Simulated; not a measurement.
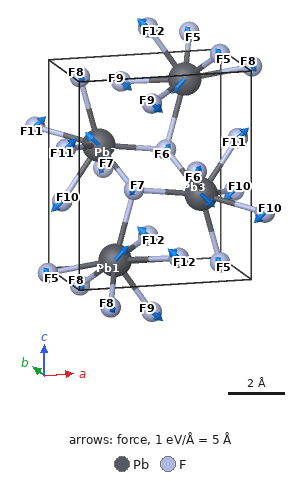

Starting geometry of solid PbF2 (set up in Pnma) with the computed forces as blue arrows. The picture is a ball-and-stick view of the cell of the calculation, seen slightly off an axis.

The calculation used an electronic-structure code, DFT, PBE, plane-wave PAW, default files, scalar-relativistic, frozen cores.

Input file:
```yaml
crystal:
  lattice:
    - [6.44, 0.0, 0.0]
    - [0.0, 3.899, 0.0]
    - [0.0, 0.0, 7.651]
  atoms:
    - { symbol: Pb, position: [0.2527, 0.25, 0.1042] }
    - { symbol: Pb, position: [0.2473, 0.75, 0.6042] }
    - { symbol: Pb, position: [0.7527, 0.25, 0.3958] }
    - { symbol: Pb, position: [0.7473, 0.75, 0.8958] }
    - { symbol: F, position: [0.8623, 0.25, 0.0631] }
    - { symbol: F, position: [0.6377, 0.75, 0.5631] }
    - { symbol: F, position: [0.3623, 0.25, 0.4369] }
    - { symbol: F, position: [0.1377, 0.75, 0.9369] }
    - { symbol: F, position: [0.4662, 0.25, 0.8457] }
    - { symbol: F, position: [0.0338, 0.75, 0.3457] }
    - { symbol: F, position: [0.9662, 0.25, 0.6543] }
    - { symbol: F, position: [0.5338, 0.75, 0.1543] }
kpoints:
  mp_grid: { grid: [3, 5, 3] }
scf:
  occupations: { method: fermi_dirac, width: 0.02 }
hamiltonian:
  xc: pbe
  pseudopotentials: { kind: paw, frozen_core: stored }
output:
  forces: true
  stress: true
  populations: true
  efg: {}
  write_density: true
  write_potential: true
  elf: true
  volumetric_format: npy
relax:
  f_tol: 0.02
  max_steps: 60
```

Launched with:
```bash
dft run input.yaml --threads 1 --pin off --max-ram 3072MiB --backend cpu --events-out ev --progress --plain --runs-dir out
```

Q: Is this structure relaxed? If not, where do the atoms go?

A: It isn't relaxed: the largest force vector, on Pb atoms, is 0.15 eV/Å. The final displacements follow the starting forces only in part (cosine between the two patterns 0.74). After 3 accepted moves (4 points after the start) the energy has fallen by 21.0 meV per cell of the calculation. The largest force component goes from 0.1 to 0.0043 eV/Å. 1 step only repeated the SCF at the same geometry. The largest moves, 0.058 Å, are those of F9, F10, F11 and F12. F11 goes roughly along [3 0 1]. Largest moves by element: F 0.058 Å, Pb 0.020 Å. The lattice vectors keep their values. Among the contacts that change: Pb1–F12 2.688 → 2.639 Å, Pb1–F7 2.642 → 2.593 Å, Pb1–F9 2.409 → 2.446 Å, Pb1–F5 2.534 → 2.569 Å. The space group stays Pnma (No. 62). Cost: 46 s on 1 thread of Intel(R) Xeon(R) Platinum 8259CL CPU @ 2.50GHz (Skylake/Cascade Lake) (shared host), peak memory 0.55 GiB.
